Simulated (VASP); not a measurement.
CdPS3, space group R-3:H (No. 148), a = 6.253 Å, b = 6.253 Å, c = 20.201 Å, α = 90.00°, β = 90.00°, γ = 120.00°

| site | Wyckoff | x | y | z |
| --- | --- | --- | --- | --- |
| Cd | 6c | 0.3333 | 0.6667 | 0.0008 |
| S | 18f | 0.9771 | 0.3322 | 0.2499 |
| P | 6c | 0.0000 | 0.0000 | 0.0553 |

Source: a cell listed in the Materials Project, as set up for an electronic-structure calculation.

Describe the coordination of Cd.

Answer. CdS6: a slightly distorted octahedron (coordination number 6, S = 0.43; next best trigonal prism, S = 12.6). Bonds: 3 × Cd–S 2.73 Å and 3 × Cd–S 2.74 Å. The next neighbour, not counted, lies at 3.61 Å.

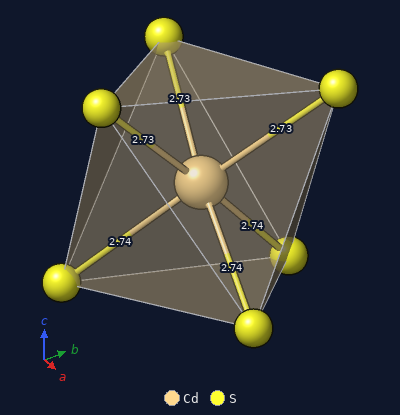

The polyhedron about Cd. The shape measure S (0 to 100) is the computed least-squares distance from an ideal polyhedron; S = 0 means ideal.

The PBE single point behind this (10 atoms in its input) took 9.5 min of wall time on one MPI rank of AMD EPYC 7R13 (Zen 3). Command: `mpirun -np 1 vasp_std > vasp.out`. The host was shared with other jobs, which can slow a run.
